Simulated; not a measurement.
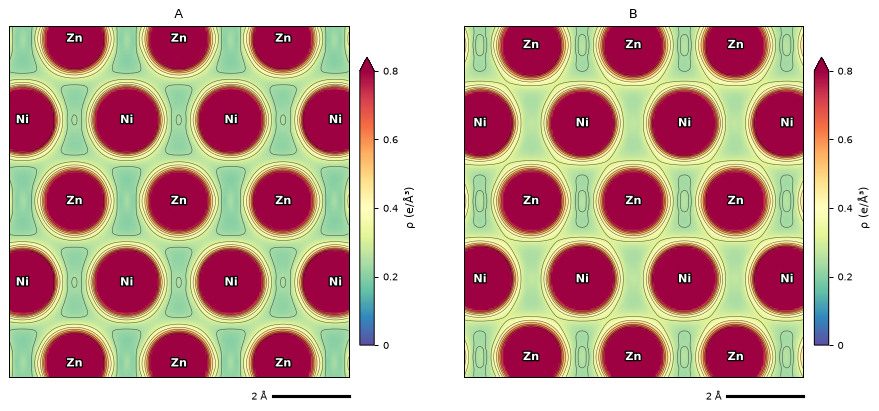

ZnNi. The valence electron density of two cells that differ in size and shape, on the (011) plane of each (indices in the axes of the calculation cell), at one length scale and on one colour scale: A has 12.6 Å³ an atom and B 11.4.

The calculation used DFT PBE, scalar-relativistic, plane waves, PAW.

The larger cell:

```cif
data_structure
_symmetry_space_group_name_H-M 'P 1'
_symmetry_Int_Tables_number 1
_cell_length_a 2.7620
_cell_length_b 2.7620
_cell_length_c 3.2922
_cell_angle_alpha 90.000
_cell_angle_beta 90.000
_cell_angle_gamma 89.996
_cell_volume 25.11
loop_
_atom_site_label
_atom_site_type_symbol
_atom_site_fract_x
_atom_site_fract_y
_atom_site_fract_z
_atom_site_occupancy
Zn1 Zn 0.50000 0.50000 0.50000 1
Ni1 Ni 0.00000 0.00000 0.00000 1
```

The smaller cell: a = 2.708 Å, b = 2.708 Å, c = 3.117 Å, α = 90.00°, β = 90.00°, γ = 90.00°.

Q: What changes from the larger cell to the smaller?

A: From the larger cell to the smaller, Ni–Ni goes from 2.76 to 2.71 Å, and the density at its midpoint from 0.25 to 0.27 e/Å³; Zn–Zn goes from 2.76 to 2.71 Å, and the density at its midpoint from 0.24 to 0.26 e/Å³; Zn–Ni goes from 2.55 to 2.47 Å, and the density at its midpoint from 0.27 to 0.32 e/Å³; the pressure goes from −5 to 9 GPa.

Of two timed runs behind this (PBE single point; inputs of 2 atoms), the shorter took 11 s of wall time and the longer 14 s, on 2 threads of Intel Xeon Platinum 8488C (Sapphire Rapids). Launch command: `dft run input.yaml --threads 2 --pin off --max-ram 4096MiB --backend cpu --events-out ev --progress --plain --runs-dir out`. The hosts were shared, and the program was a development build.
